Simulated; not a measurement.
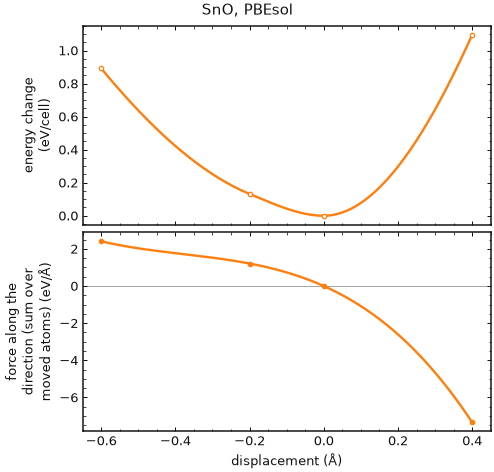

The figure shows the energy change and force along the direction (sum over moved atoms) against displacement for SnO, space group Cmce (No. 64).

Starting cell:
```
CELL_PARAMETERS angstrom
2.69046 -2.69048 0.00000
2.69046 2.69048 0.00000
0.00000 0.00000 9.49482
ATOMIC_POSITIONS crystal
Sn 0.99919 0.00081 0.99986
Sn 0.00081 0.99919 0.49986
Sn 0.50081 0.49919 0.25714
Sn 0.49919 0.50081 0.75714
O 0.00078 0.49922 0.37850
O 0.99922 0.50078 0.87850
O 0.50078 0.99922 0.37850
O 0.49922 0.00078 0.87850
```

Computed with an electronic-structure code: one atom of a crystal moved along a line, all else fixed, by plane-wave density functional theory with PAW datasets, free energies less that of the undisturbed cell; scalar-relativistic. Level: PBEsol, no spin polarisation.

- wave cutoff: 420 eV
- k mesh: 10×10×4
- occupations: Gaussian
- smearing width: 0.15 eV
- k shift: (0, 0, 0) (mesh steps)
- start: relaxed
- moved atom: 5
- direction: (−0.6048, −0.6049, 0.5181) (Cartesian unit vector)

Question: Is the given structure stable along this path?

Answer: Yes: the energy rises on both sides of the starting structure, which is therefore a minimum along this path.

Question: What does the force along the direction (sum over moved atoms) do across the range?

Answer: It falls from 2.40 eV/Å at displacement −0.6 Å to −7.34 eV/Å at 0.4 Å, and changes sign near 0.0 Å.

Cost: 4 of the runs behind this (PBEsol single point; inputs of 8 atoms) took 45 s to 3.6 min of wall time each, on 2 threads of AMD EPYC (Zen 3) or Intel Xeon at 2.5 GHz (Skylake/Cascade Lake). Launch command: `dft run input.yaml --threads 2 --pin off --max-ram 5120MiB --backend cpu --events-out ev --progress --plain --runs-dir out`. The hosts were shared with other jobs. The program was a development build.
